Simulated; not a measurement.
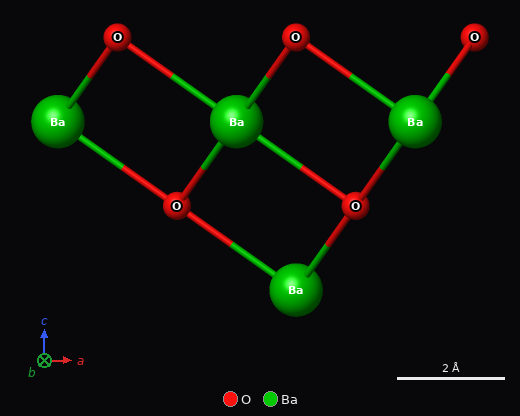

A slab of composition Ba₄O₅ (cut from the Fm-3m phase), before the relaxation. A ball-and-stick model of the atoms within 5.0 Å of the atom that moves most (axes of the 2 × 2 repeat of the cell, outlined in the plane, without the vacuum), seen along the b axis.

Case: (1 1 1) slab, atoms relaxed. The slab is the (1 1 1) face of BaO.

The calculation used DFT PBEsol, scalar-relativistic, plane waves, PAW.

Input file:
```yaml
crystal:
  lattice:
    - [3.8822785409, 0.0, 0.0]
    - [-1.9411392704, 3.362151841, 0.0]
    - [0.0, 0.0, 27.6794686194]
  atoms:
    - { symbol: O, position: [0.3333333333, 0.6666666667, 0.2709589589] }
    - { symbol: Ba, position: [0.6666666667, 0.3333333333, 0.3282192192] }
    - { symbol: O, position: [0.0, 0.0, 0.3854794794] }
    - { symbol: Ba, position: [0.3333333333, 0.6666666667, 0.4427397397] }
    - { symbol: O, position: [0.6666666667, 0.3333333333, 0.5] }
    - { symbol: Ba, position: [0.0, 0.0, 0.5572602603] }
    - { symbol: O, position: [0.3333333333, 0.6666666667, 0.6145205206] }
    - { symbol: Ba, position: [0.6666666667, 0.3333333333, 0.6717807808] }
    - { symbol: O, position: [0.0, 0.0, 0.7290410411] }
basis:
  ecutwfc: 420
kpoints:
  mp_grid: { grid: [9, 9, 1] }
hamiltonian:
  xc: pbesol
scf:
  occupations: { method: gaussian, width: 0.05 }
output:
  forces: true
  eigenvalues: true
relax:
  adjacent_minimum: "off"
  f_tol: 0.02
  max_steps: 60
efield:
  axis: 3
  dipole_correction: true
```

> Predict the outcome.

The largest moves relative to the structure's centre, 0.78 Å, are those of O1 and O9. O9 goes along the normal (−c). Largest moves by element: O 0.78 Å, Ba 0.09 Å. The lattice vectors keep their values. Among the contacts that change: Ba8–O9 2.745 → 2.352 Å, O7–Ba8 2.745 → 2.937 Å, Ba6–O7 2.745 → 2.610 Å. Bond angles that change, for instance: O7–Ba8–O9 180.0° → 157.4°, O9–Ba8–O9 90.0° → 111.2°, Ba8–O9–Ba8 90.0° → 111.2°. After 5 accepted moves (6 points after the start) the energy has fallen by 2.129 eV per cell of the calculation. Largest force component: 2.3 eV/Å at the start, 0.019 eV/Å at the end. 1 step only repeated the SCF at the same geometry. The run took about 2.9 core-minutes on a shared host.

The end point in the same view:

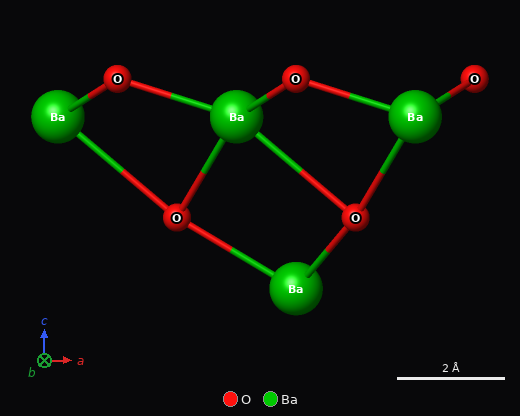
